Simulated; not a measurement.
# Calculations on ZnCl2 and related structures

**1. Relaxation**

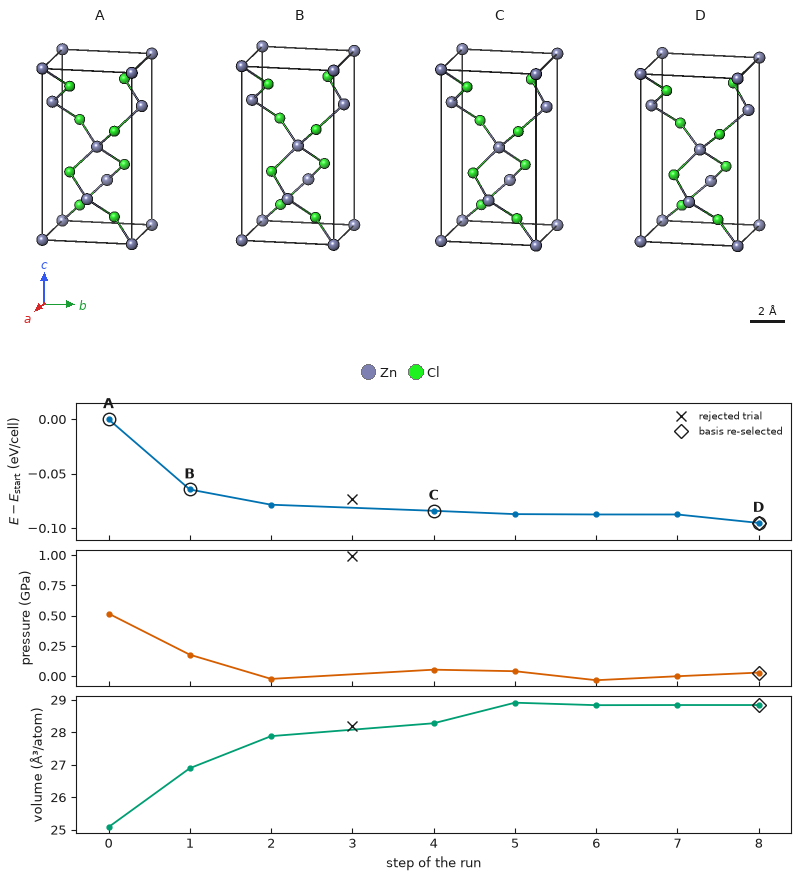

Frames of a relaxation of crystalline ZnCl₂ (set up in I-42d), marked on the history of the run. The picture is a ball-and-stick view of the conventional cell (2 times the calculation's cell), seen slightly off an axis. Lengths and directions refer to the drawn axes.

The calculation used an electronic-structure code, DFT PBE, scalar-relativistic, plane waves, PAW. (plane-wave cutoff 420 eV; k-point mesh 6 × 6 × 6; occupations gaussian; smearing width 0.02 eV; no spin polarisation; cell and atoms relaxed; force threshold 0.005 eV/Å; at most 80 steps)

**Describe the path.**

The largest moves relative to the cell, 0.22 Å, are those of Cl atoms. Zn stays in place. The drawn cell changes as follows: a = b 5.398 → 5.853 Å (+8.4 %), c 10.330 → 10.104 Å (−2.2 %); the volume changes by +15.0 %. Some distances before and after: Cl–Zn 2.304 → 2.300 Å. Bond angles that change, for instance: Zn–Cl–Zn 108.3° → 114.4°. The space group stays I-42d (No. 122). Over 6 accepted moves (8 points after the start) the energy falls by 95.2 meV per cell of the calculation. Largest force component: 0.18 eV/Å at the start, 0.0025 eV/Å at the end. The pressure goes from 0.52 to 0.03 GPa. The line search rejected the trial step at point 3 of the run, counted from 0. The SCF was repeated once at an unchanged geometry on a basis and grid sized afresh for the cell, which shifted the energy by 7.8 meV per cell of the calculation at most. The run took 24 s on 4 threads of Intel(R) Xeon(R) Platinum 8259CL CPU @ 2.50GHz (Skylake/Cascade Lake), on a shared host, peak memory 0.62 GiB. Energy changes below include the shifts from bases selected anew. From step 0 to 1: Cl atoms move most (0.10 Å), volume +7.2 %, energy −64.5 meV per cell of the calculation. From step 1 to 4: Cl atoms move most (0.08 Å), volume +5.1 %, energy −19.6 meV per cell of the calculation. From step 4 to 8: Cl atoms move most (0.03 Å), volume +2.0 %, energy −11.1 meV per cell of the calculation.

```
step  E − E(0), meV/atom  largest force component, eV/Å  pressure, GPa  volume, Å³/atom                      note
   0                0.00                         0.1834           0.52           25.083                          
   1              -10.75                         0.0483           0.18           26.897                          
   2              -13.08                         0.0286          -0.02           27.884                          
   3              -12.21                         0.1859           0.99           28.197                  rejected
   4              -14.01                         0.0002           0.05           28.281                          
   5              -14.52                         0.0167           0.04           28.914                          
   6              -14.57                         0.0075          -0.03           28.838                          
   7              -14.57                         0.0001           0.00           28.842                          
   8              -15.87                         0.0025           0.03           28.842  same geometry, new basis
```

**2. Relaxation**

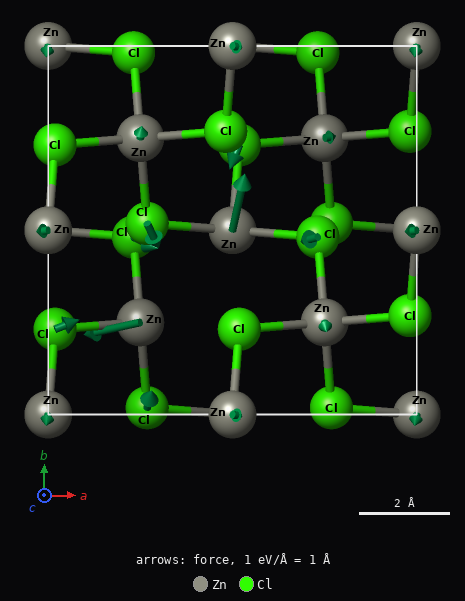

Starting geometry of a defect cell of composition Zn8Cl15 (cell charge +1) with the computed forces as green arrows. A ball-and-stick model of the cell of the calculation (origin shifted), seen along the c axis.

Case: Cl vacancy, atoms relaxed.

All numbers below come from DFT PBE, scalar-relativistic, plane waves, PAW.

The input:
```yaml
crystal:
  lattice:
    - [5.8527458392, -5.8527458392, 0.0]
    - [-5.8527458392, -5.8527458392, 0.0]
    - [0.0, 0.0, -10.1037666094]
  atoms:
    - { symbol: Zn, position: [0.0, 0.5, 0.5] }
    - { symbol: Zn, position: [0.5, 0.5, 0.0] }
    - { symbol: Zn, position: [0.5, 0.0, 0.5] }
    - { symbol: Zn, position: [0.0, 0.0, 0.0] }
    - { symbol: Zn, position: [0.75, 0.25, 0.25] }
    - { symbol: Zn, position: [0.25, 0.25, 0.75] }
    - { symbol: Zn, position: [0.25, 0.75, 0.25] }
    - { symbol: Zn, position: [0.75, 0.75, 0.75] }
    - { symbol: Cl, position: [0.4814830386, 0.2685169614, 0.875] }
    - { symbol: Cl, position: [0.4814830386, 0.7685169614, 0.375] }
    - { symbol: Cl, position: [0.9814830386, 0.7685169614, 0.875] }
    - { symbol: Cl, position: [0.7314830386, 0.4814830386, 0.125] }
    - { symbol: Cl, position: [0.2314830386, 0.4814830386, 0.625] }
    - { symbol: Cl, position: [0.2314830386, 0.9814830386, 0.125] }
    - { symbol: Cl, position: [0.7314830386, 0.9814830386, 0.625] }
    - { symbol: Cl, position: [0.0185169613, 0.2314830386, 0.875] }
    - { symbol: Cl, position: [0.5185169614, 0.2314830386, 0.375] }
    - { symbol: Cl, position: [0.5185169614, 0.7314830386, 0.875] }
    - { symbol: Cl, position: [0.0185169613, 0.7314830386, 0.375] }
    - { symbol: Cl, position: [0.2685169614, 0.0185169614, 0.625] }
    - { symbol: Cl, position: [0.7685169614, 0.0185169614, 0.125] }
    - { symbol: Cl, position: [0.7685169614, 0.5185169614, 0.625] }
    - { symbol: Cl, position: [0.2685169614, 0.5185169614, 0.125] }
total_charge: 1
basis:
  ecutwfc: 420
kpoints:
  mp_grid: { grid: [2, 2, 2] }
hamiltonian:
  xc: pbe
scf:
  occupations: { method: gaussian, width: 0.05 }
output:
  forces: true
  stress: true
  eigenvalues: true
  write_density: true
  write_potential: true
  elf: true
  volumetric_format: npy
relax:
  adjacent_minimum: "off"
  f_tol: 0.02
  max_steps: 50
```

Command:
```bash
dft run input.yaml --threads 4 --pin off --max-ram 9216MiB --backend cpu --events-out ev --progress --plain --runs-dir out
```

### What follows when this structure is relaxed?

It isn't relaxed: the largest force vector, on Zn atoms, is 1.66 eV/Å. The final displacements follow the starting forces only in part (cosine between the two patterns 0.71). The largest moves, 0.79 Å, are those of Zn1 and Zn5. Zn1 goes along [1 3 2]. By element the largest moves are Zn 0.79 Å, Cl 0.25 Å. The cell stays as it was. Among the contacts that change: Zn1–Cl13 2.300 → 2.205 Å, Zn1–Cl19 2.300 → 2.222 Å, Zn2–Cl12 2.300 → 2.349 Å, Zn3–Cl17 2.300 → 2.333 Å. Among the angles between lasting bonds that change: Zn2–Cl12–Zn5 114.4° → 100.8°, Cl17–Zn5–Cl21 107.6° → 120.5°, Cl12–Zn5–Cl21 113.4° → 125.9°. After 6 geometry steps the energy has fallen by 1.160 eV per cell of the calculation. Largest force component: 1.1 eV/Å at the start, 0.017 eV/Å at the end.

Limits of the set-up: the periodic images lie only 8.3 Å apart, so the values are limited by the cell's size; the cell is charged, on a uniform background, and energies carry no finite-size correction.

**3. Path**

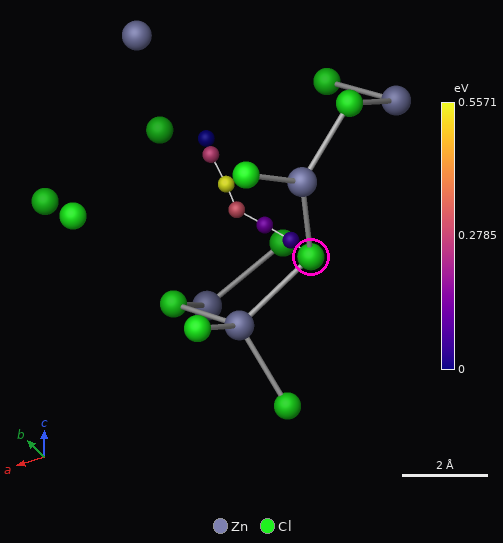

A search for the minimum-energy path of a defect cell of composition Zn8Cl15 (cell charge +1) with a Cl vacancy (23 atoms in the cell) by the nudged elastic band. Images are numbered from 0 (start) to 6 (end). The start is drawn whole; smaller spheres mark the moving atoms (Cl) in the later images, joined by lines and coloured by the energy of the image relative to the start. The picture is a ball-and-stick view of the atoms within 4.9 Å of the middle of the path, seen from a free direction. The moving atom is ringed, with any periodic copies. Bonds to atoms that aren't drawn are left out.

The calculation used an electronic-structure code, DFT PBE, scalar-relativistic, plane waves, PAW. Run with plane-wave cutoff 420 eV; k-point mesh 2 × 2 × 2; Gaussian smearing 0.05 eV; 5 movable images; climbing image from the first iteration; force threshold 0.05 eV/Å; iteration limit 60.

Q: What moves, how far, and at what cost in energy?

A: It is a vacancy jump: a nearby atom moves into the empty site and leaves its own site empty. A Cl atom travels furthest, 3.76 Å from end to end, along [2 3 3], on a path that bends up to 0.58 Å away from the straight line. At the highest image its nearest neighbour (Zn) is 2.14 Å away, against 2.20 Å at the start, and the surrounding atoms stand up to 0.55 Å off the mean of their end positions. The barrier is about 0.56 eV in both directions, with image 4 at the top; the ends have the same energy. The band is converged.

Limits of the set-up: the periodic images lie only 8.3 Å apart, so the values are limited by the cell's size; the cell is charged, on a uniform background, and energies carry no finite-size correction.

The run took 7 min on 4 threads of Intel(R) Xeon(R) Platinum 8259CL CPU @ 2.50GHz (Skylake/Cascade Lake) (shared host), peak memory 3.6 GiB.
